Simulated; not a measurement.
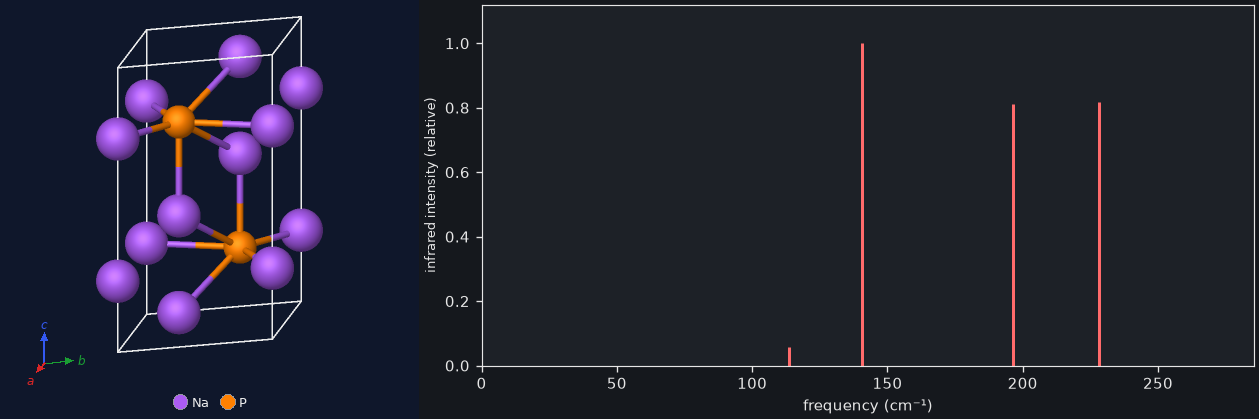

**Figure.** Infrared spectrum of the zone-centre phonons for Na₃P, space group P6_3/mmc (No. 194). The spectrum is scaled to its strongest line. These are zero-field (TO) frequencies; inactive modes don't show. The conventional cell is drawn beside the plot.

The strongest infrared line is at 140.5 cm⁻¹, followed by 228.2 (82 % of it) and 196.5 (81 % of it).

Calculation: perturbation theory at the zone centre of a relaxed insulator, optical modes (intensities summed over a level), dielectric tensors and Born charges, a negative frequency is imaginary, spin-unpolarised plane waves. Level: PBEsol.

- periodic directions: 3
- potentials: PAW
- wave cutoff: 420 eV
- k mesh: 6×6×4

Structure:
```cif
data_structure
_symmetry_space_group_name_H-M 'P 1'
_symmetry_Int_Tables_number 1
_cell_length_a 4.9249
_cell_length_b 4.9249
_cell_length_c 8.7656
_cell_angle_alpha 90.000
_cell_angle_beta 90.000
_cell_angle_gamma 120.000
_cell_volume 184.12
loop_
_atom_site_label
_atom_site_type_symbol
_atom_site_fract_x
_atom_site_fract_y
_atom_site_fract_z
_atom_site_occupancy
Na1 Na 0.00000 0.00000 0.25000 1
Na2 Na 0.00000 0.00000 0.75000 1
Na3 Na 0.33333 0.66667 0.57971 1
Na4 Na 0.66667 0.33333 0.07971 1
Na5 Na 0.66667 0.33333 0.42029 1
Na6 Na 0.33333 0.66667 0.92029 1
P1 P 0.33333 0.66667 0.25000 1
P2 P 0.66667 0.33333 0.75000 1
```

Limits of the calculation: response not fully shown to be converged on the k mesh.

Cost: the PBEsol phonon run behind this took 3.7 min on 2 threads of AMD EPYC 7R13 (Zen 3), with a peak memory of 2.8 GiB. Command: `dft run input.yaml --threads 2 --pin off --max-ram 18432MiB --backend cpu --events-out ev --progress --plain --runs-dir out`. The host was shared, and the program was a development build.
